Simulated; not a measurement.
System: ZnPt, space group P4/mmm (No. 123).

Structure:
```
CELL_PARAMETERS angstrom
2.86400 0.00000 0.00000
0.00000 2.86400 0.00000
0.00000 0.00000 3.51000
ATOMIC_POSITIONS crystal
Zn 0.50000 0.50000 0.50000
Pt 0.00000 0.00000 0.00000
```

Computed with an electronic-structure code: all atoms of one element of a crystal moved along a line, all else fixed, by plane-wave density functional theory with PAW datasets, free energies less that of the undisturbed cell; scalar-relativistic. Level: PBEsol, no spin polarisation.

| setting | value |
| --- | --- |
| wave cutoff | 420 eV |
| k mesh | 16×16×14 |
| occupations | Gaussian |
| smearing width | 0.15 eV |
| k shift | (0, 0, 0) (mesh steps) |
| start | as given |
| moved element | Pt |
| direction | (0, 1, 0) (Cartesian unit vector) |

The points at displacement −0.15, −0.05, 0.1 and 0.2 follow from computed ones by symmetry.

What does the calculation give for the energy change against displacement? The displacement takes the values −0.200, −0.150, −0.100, −0.050, 0.000, 0.025, 0.050, 0.075, 0.100, 0.125, 0.150, 0.175, 0.200 Å.

The energy rises on both sides of the starting structure, which is therefore a minimum along this path. The energy change is 0.0773 eV/cell at displacement −0.200 Å and 0.0773 eV/cell at 0.200 Å; the lowest computed point is at displacement 0.000 Å (0.0000 eV/cell). The harmonic force constant k (E = k x²/2 near the start) is 3.89 eV/Å².

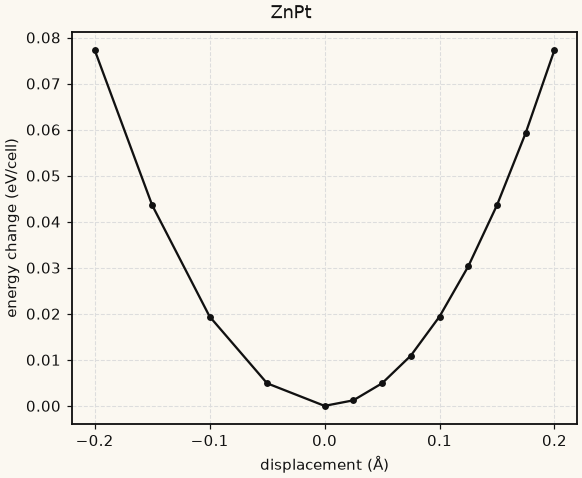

Keep in mind: reference crystal is not relaxed.

Timing: 9 of the runs behind this (PBEsol single point; inputs of 2 atoms) took 10 to 45 s of wall time each (median 31 s), on one thread of Arm Neoverse V1 or Arm Neoverse V2. Launch command: `dft run input.yaml --threads 1 --pin off --max-ram 2560MiB --backend cpu --events-out ev --progress --plain --runs-dir out`. The hosts were shared with other jobs. The program was a development build.
